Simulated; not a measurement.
**A series of single points on SnO2**

System: SnO2 (6 atoms in the cell).
Method: DFT LDA, scalar-relativistic, plane waves, PAW, no spin polarisation.

The 6 runs differ only in the geometry, by a shift of atoms along one path in a fixed cell. The shift s is measured from run 4: O4 moves along the Cartesian direction (0.00, 0.00, −1.00), and O5 with it in fixed proportion. The structure derives from a Materials Project entry.

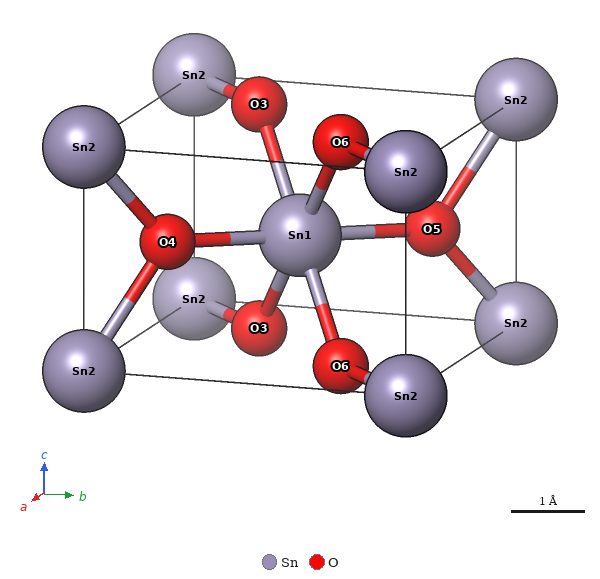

Figure 1. The structure of run 4 (ball-and-stick view of the cell of the calculation, seen slightly off an axis; atoms are numbered from 1 in the order of the input). An atom can appear more than once, as a periodic image.

## Input of run 4
```yaml
crystal:
  lattice:
    - [4.7212714729, 0.0, 0.0]
    - [0.0, 4.7242464886, 0.0]
    - [0.0, 0.0, 3.1900194032]
  atoms:
    - { symbol: Sn, position: [0.5, 0.5, 0.5] }
    - { symbol: Sn, position: [0.0, 0.0, 0.0] }
    - { symbol: O, position: [0.3055669669, 0.3065721209, 0.0] }
    - { symbol: O, position: [0.8055669669, 0.1934278791, 0.5352662432] }
    - { symbol: O, position: [0.1944330331, 0.8065721209, 0.4647337568] }
    - { symbol: O, position: [0.6944330331, 0.6934278791, 0.0] }
basis:
  ecutwfc: 420
kpoints:
  mp_grid: { grid: [6, 6, 8] }
hamiltonian:
  xc: lda
scf:
  occupations: { method: gaussian, width: 0.05 }
output:
  forces: true
  stress: true
  eigenvalues: true
```

Command:
```bash
dft run input.yaml --threads 2 --pin off --max-ram 5120MiB --backend cpu --events-out ev --progress --plain --runs-dir out
```

Run 3 differs from it as follows:
```diff
-    - { symbol: O, position: [0.8055669669, 0.1934278791, 0.5352662432] }
-    - { symbol: O, position: [0.1944330331, 0.8065721209, 0.4647337568] }
+    - { symbol: O, position: [0.8055669669, 0.1934278791, 0.558777072] }
+    - { symbol: O, position: [0.1944330331, 0.8065721209, 0.441222928] }
```

## Results, with one run withheld

| run | shift s of O4 (Å) | free energy per atom, from the lowest run given (meV) | pressure (GPa) | gap on the mesh (eV) | force along the path (eV/Å) |
| --- | --- | --- | --- | --- | --- |
| 1 | −0.1500 | 149.59 | 6.02 | 1.17 | 7.217 |
| 2 | −0.1125 | 108.07 | 4.39 | 1.17 | 6.078 |
| 3 | −0.0750 | ? | ? | ? | ? |
| 4 | 0.0000 | 24.21 | 1.08 | 1.16 | 2.923 |
| 5 | 0.0750 | 0.00 | 0.11 | 1.16 | 0.962 |
| 6 | 0.2625 | 45.64 | 1.93 | 1.17 | −3.938 |

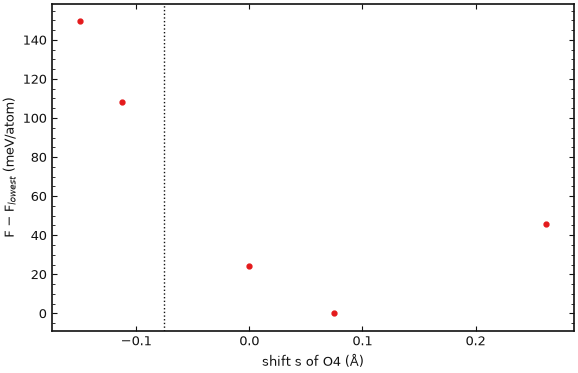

Figure 2. Free energy per atom of the runs given; the dotted line marks run 3.

Fit the runs given and predict run 3.

A cubic polynomial in the coordinate, fitted to the 5 runs given, misses them by at most 0.13 meV per atom. With x = s − 0.0150, it reads F = 17.275 − 420.52 x + 2250 x² − 355.51 x³ (meV per atom). At run 3 it gives 73.61 meV per atom, and the run itself gives 73.51. The slope of the fit gives a force −dF/ds of 5.005 eV/Å along the path (summed over the atoms that move), and the printed forces give 4.988 eV/Å. The fit has its minimum at s = 0.1106 Å.

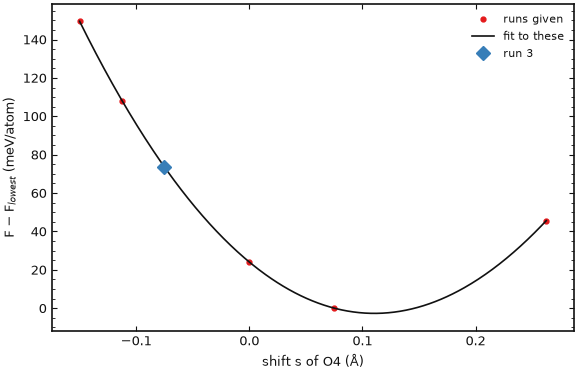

Figure 3. The fit and the withheld run.

## Output, shortened to warnings, some set-up lines, iterations and results (run 3)
```
Basis set: ecut = 420 eV, 1411 PW (Γ)
Symmetry: 2 space group operations
k-points: 148 of 288
Initial density: superposition of atomic densities (neutral atoms: chi_scale 0, normalization atom), corrected by the library's trained network
[...]
SCF iter   1: F=—  HF=-13979.965965 eV  |F-HF|=—  |Δ(HF+E_count)|=         —  Δρ=1.86e-2  dr2=2.05e-1  ethr=1.77e-3  ⟨swp⟩=6.2  Hψ=21165  notcnv=0  defer=10
SCF iter   2: F=—  HF=-13979.906524 eV  |F-HF|=—  |Δ(HF+E_count)|=   5.94e-2  Δρ=4.90e-3  dr2=6.85e-3  ethr=3.94e-4  ⟨swp⟩=2.4  Hψ=8368  notcnv=0  defer=260
SCF iter   3: F=—  HF=-13979.904188 eV  |F-HF|=—  |Δ(HF+E_count)|=   2.34e-3  Δρ=2.09e-3  dr2=1.64e-3  ethr=1.32e-5  ⟨swp⟩=2.4  Hψ=7434  notcnv=0  defer=112
SCF iter   4: F=—  HF=-13979.903657 eV  |F-HF|=—  |Δ(HF+E_count)|=   5.31e-4  Δρ=3.75e-4  dr2=7.25e-5  ethr=3.16e-6  ⟨swp⟩=2.0  Hψ=8081  notcnv=0  defer=112
SCF iter   5: F=—  HF=-13979.903651 eV  |F-HF|=—  |Δ(HF+E_count)|=   5.68e-6  Δρ=1.01e-4  dr2=5.45e-6  ethr=1.39e-7  ⟨swp⟩=2.2  Hψ=6181  notcnv=0  defer=112
SCF iter   6: F=—  HF=-13979.903652 eV  |F-HF|=—  |Δ(HF+E_count)|=   1.22e-6  Δρ=9.09e-5  dr2=4.83e-6  ethr=1.05e-8  ⟨swp⟩=2.1  Hψ=6804  notcnv=0  defer=112
SCF iter   7: F=-13979.903651 eV  HF=-13979.903651 eV  |F-HF|=2.50e-8  |Δ(HF+E_count)|=   9.44e-7  Δρ=1.06e-5  dr2=6.37e-8  ethr=1.92e-10  ⟨swp⟩=8.3  Hψ=23564  notcnv=0
SCF 1 converged in 7 iterations: F = -13979.903651 eV  dr2 = 6.37e-8
SCF converged after 7 iterations
Free energy (F): -13979.903651 eV
Harris-Foulkes:  -13979.903651 eV  (|F-HF|=2.50e-8)
Internal energy: -13979.903651 eV  (E = F + TS)
E sigma→0 (E₀):  -13979.903651 eV
Fermi energy:    9.866337 eV
--- Per-component energies (eV) ---
  E_band       = -127.615234
  E_kinetic    = 1082.840286
  E_local      = -2866.950685  (includes V_loc(G=0)·N_el)
  E_nonlocal   = 151.410333
  E_hartree    = 1482.398980
  E_xc         = -1042.429231
  E_vxc        = -564.933103  (∫ρ·V_xc dr)
  E_paw        = -8602.846628  (= ΣΔE_a)
  E_vpaw       = -894.804055  (= ΣTr[D̂ρ^β])
  E_aug_tail   = 0.010038  (compensation charges beyond the density's cutoff)
  E_ewald      = -4185.574227
  E_core_change = 1.237482  (= ΣΔE_core)
  E_smearing   = -0.000000  (= −TS)
  E_closure    = 0.000000  (closes the sum)
  Σ components = -13979.903651   (vs F -13979.903651, Δ=0.00e0)
--- Forces (eV/Å), atoms counted from 1 ---
  atom   1  Sn     0.00000000     0.00000000     0.00000000
  atom   2  Sn     0.00000000     0.00000000     0.00000000
  atom   3  O      0.06566749     0.06379047     0.00018866
  atom   4  O     -0.55527204     0.55470295    -2.49384994
  atom   5  O      0.55527204    -0.55470295     2.49384994
  atom   6  O     -0.06566749    -0.06379047    -0.00018866
  max |Σ_I F_I| component: 1.01e-16 eV/Å
--- Stress (GPa, compression-positive) ---
        3.008770      -1.595184       5.138840
       -1.595184       2.983529      -5.085670
        5.138839      -5.085669       3.107650
  P = ⅓ Tr σ = 3.0333 GPa (30.333 kbar)
```

Run times: 6 timed runs behind this (LDA single point; inputs of 6 atoms) took 4.4 to 7 s of wall time each (median 6.1 s), on 2 threads of virtual AMD Turin (Zen 5). The hosts were shared with other jobs. The program was a development build.
